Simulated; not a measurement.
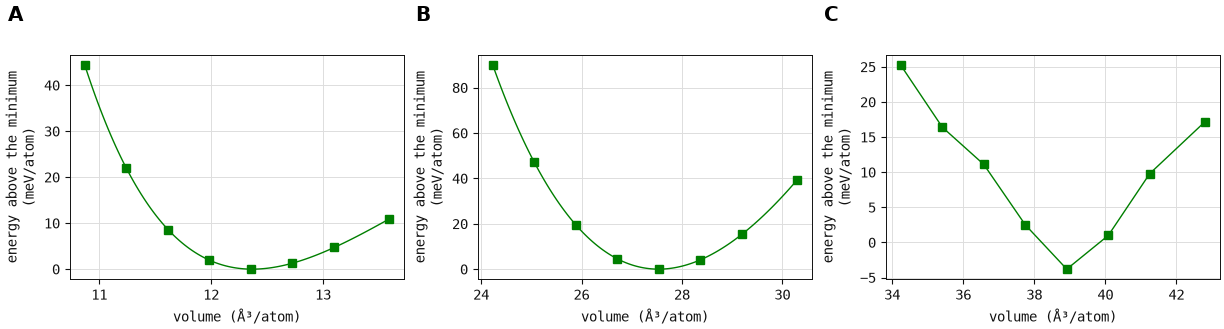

Each panel shows the energy above the minimum against volume for one of these solids: HgTe, Fm-3m (No. 225); TlBr, Fm-3m (No. 225); WN₂, R-3m (No. 166).

How it was computed, with an electronic-structure code: third-order Birch-Murnaghan fit to density functional energies at scaled volumes of the given relaxed cell, shape and atoms relaxed at each volume (as far as symmetry leaves them free); energies count from the fitted minimum; plane waves with PAW datasets, Γ-centred k mesh. Level: PBE with D3(BJ), no spin polarisation.

Question: Match the panels to the solids.

Answer: A is WN₂ (energy above the minimum from 0.0 meV/atom to 44.3 meV/atom, V0 12.37 Å³/atom, B0 45.8 GPa); B is HgTe (energy above the minimum from 0.0 meV/atom to 89.8 meV/atom, V0 27.54 Å³/atom, B0 55.7 GPa); C is TlBr (energy above the minimum from −3.8 meV/atom to 25.2 meV/atom, V0 39.22 Å³/atom, B0 17.2 GPa).

For TlBr, limits of the calculation: poor fit; pressure derivative unusual.

For WN₂, limits of the calculation: a crossing between the sampled k points may be missed; the gap is small or closes, and spin-orbit coupling could change it; narrow smearing for a metal; odd k mesh can miss points on the zone edge; pressure derivative unusual.

Time and hardware: 24 of the runs behind this (inputs of 2 to 3 atoms) took 2.1 to 49 s of wall time each (median 5.2 s), on one thread of Intel Xeon 6975P-C (Granite Rapids) or Intel Xeon Platinum 8488C (Sapphire Rapids). The hosts were shared with other jobs. The program was a development build.
